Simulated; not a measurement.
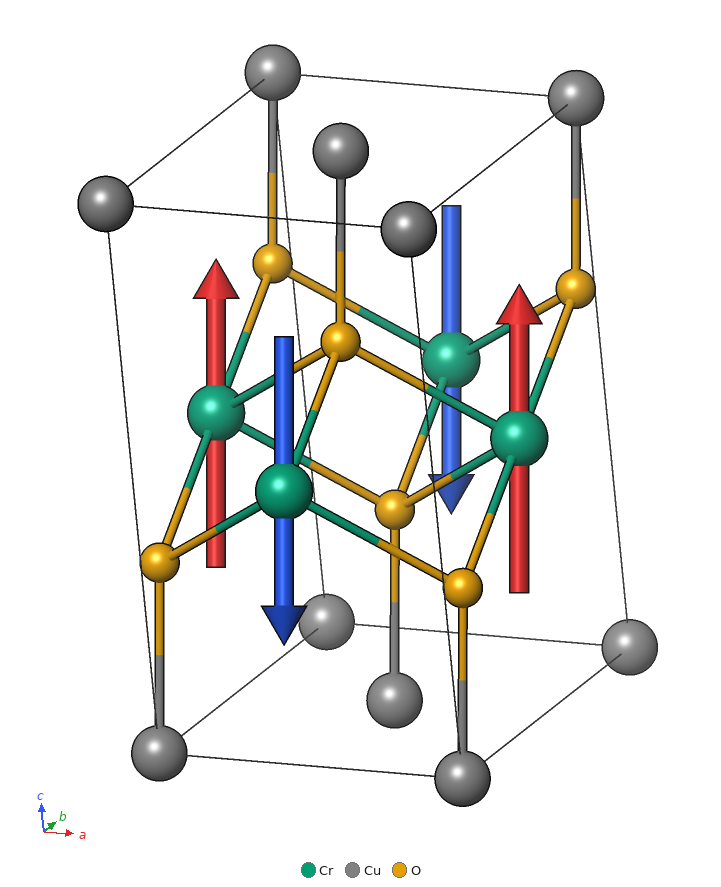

Shown here is a ball-and-stick view of the crystal, taken slightly off an axis. The wireframe shows the cell (the run's own, in a reduced setting). Arrows are the site magnetic moments above 0.25 μB (those induced on non-metal atoms are left out); longer means larger, and red and blue are up and down (without spin-orbit coupling the axis itself is arbitrary).

This is the state reached for CrCuO2. Computational set-up: DFT PBE, scalar-relativistic, plane waves, PAW, a 420 eV plane-wave basis, k-points about 0.30 Å⁻¹ apart, Gaussian smearing of 0.05 eV, collinear spins.

Q: Read the magnetic state from the picture.

A: Antiferromagnetic (within this cell). Site moments: 1 Cr +2.3 μB and 1 Cr −2.3 μB. The net spin moment of the whole cell is 0.0 μB.

The cell started as a structure as deposited in the Crystallography Open Database. It was relaxed at fixed volume with the program, DFT PBE, scalar-relativistic, plane waves, PAW.

Run time: the PBE fixed-volume relaxation behind this (8 atoms in its input) needed 6.8 min of wall time on 4 threads of Arm Neoverse V2, with a peak memory of 2.6 GiB. The host was shared with other jobs. The program was a development build.
